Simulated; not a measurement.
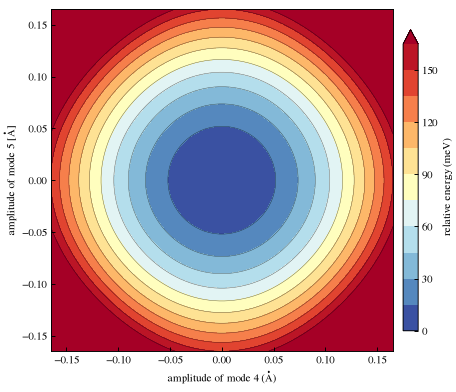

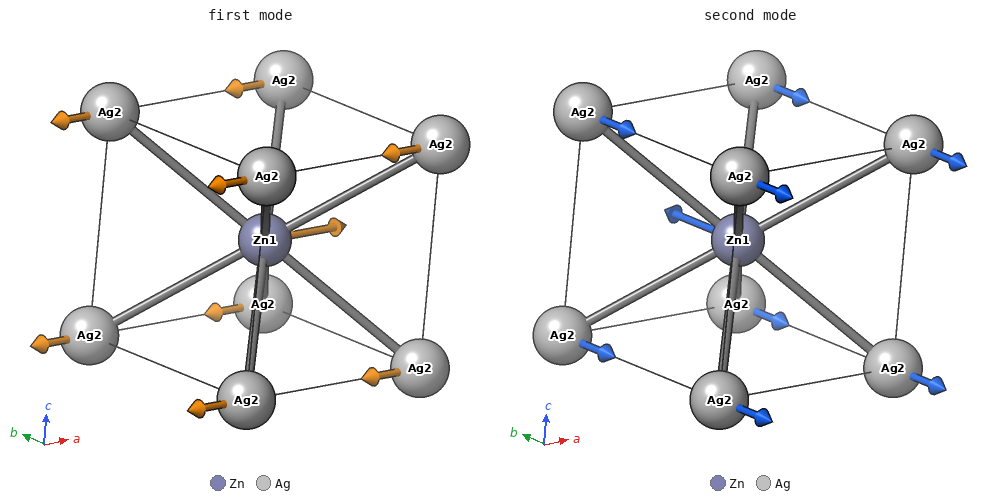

Energy landscape of ZnAg (Pm-3m, No. 221; 2 atoms in the cell). The energy is mapped over two normal modes frozen in (zone-centre modes of the 2-atom cell of this scan). Coordinates scanned: (1) amplitude of mode 4 (169 cm⁻¹), largest displacement; (2) amplitude of mode 5 (169 cm⁻¹), largest displacement. Nothing is relaxed (the cell and all other modes fixed). The scan uses a 9 × 9 grid; 15 points were computed and 66 follow by symmetry. Points are written as (first, second). All energies are given in meV per cell relative to the lowest grid point. The calculation used DFT LDA, scalar-relativistic, plane waves, PAW. Settings: cutoff 520 eV, k-mesh 14×14×14, gaussian smearing 0.15 eV, no spin polarisation.

In the figure: filled contours, one colour for all values above the top of the scale. Between grid points the surface is interpolated. The second picture is the structure at the lowest point

Where are the wells?

The lowest grid point is at (0.000 Å, 0.000 Å). No other kind of well shows on this grid. The highest grid point, (−0.165 Å, −0.165 Å), lies 351 meV above the lowest.

The values on the grid:

```csv
"second ↓, first →",−0.165,−0.124,−0.083,−0.041,0.000,0.041,0.083,0.124,0.165
0.165,351,264,200,163,150,163,200,264,351
0.124,264,186,129,96,85,96,129,186,264
0.083,200,129,78,48,38,48,78,129,200
0.041,163,96,48,19,9,19,48,96,163
0.000,150,85,38,9,0,9,38,85,150
−0.041,163,96,48,19,9,19,48,96,163
−0.083,200,129,78,48,38,48,78,129,200
−0.124,264,186,129,96,85,96,129,186,264
−0.165,351,264,200,163,150,163,200,264,351
```

The input of one point:

```yaml
crystal:
  lattice:
    - [3.0761018291, 0.0, 0.0]
    - [0.0, 3.0761018291, 0.0]
    - [0.0, 0.0, 3.0761018291]
  atoms:
    - { symbol: Zn, position: [0.5, 0.5, 0.5] }
    - { symbol: Ag, position: [0.0, 0.0, 0.0] }
basis:
  ecutwfc: 520.0
kpoints:
  mp_grid: { grid: [14, 14, 14] }
hamiltonian:
  xc: lda
scf:
  occupations: { method: gaussian, width: 0.15 }
output:
  forces: true
  stress: true
  eigenvalues: true
```

The whole map (15 points run) took 9.2 min on 1 thread of Arm Neoverse V1, with other jobs on the host.
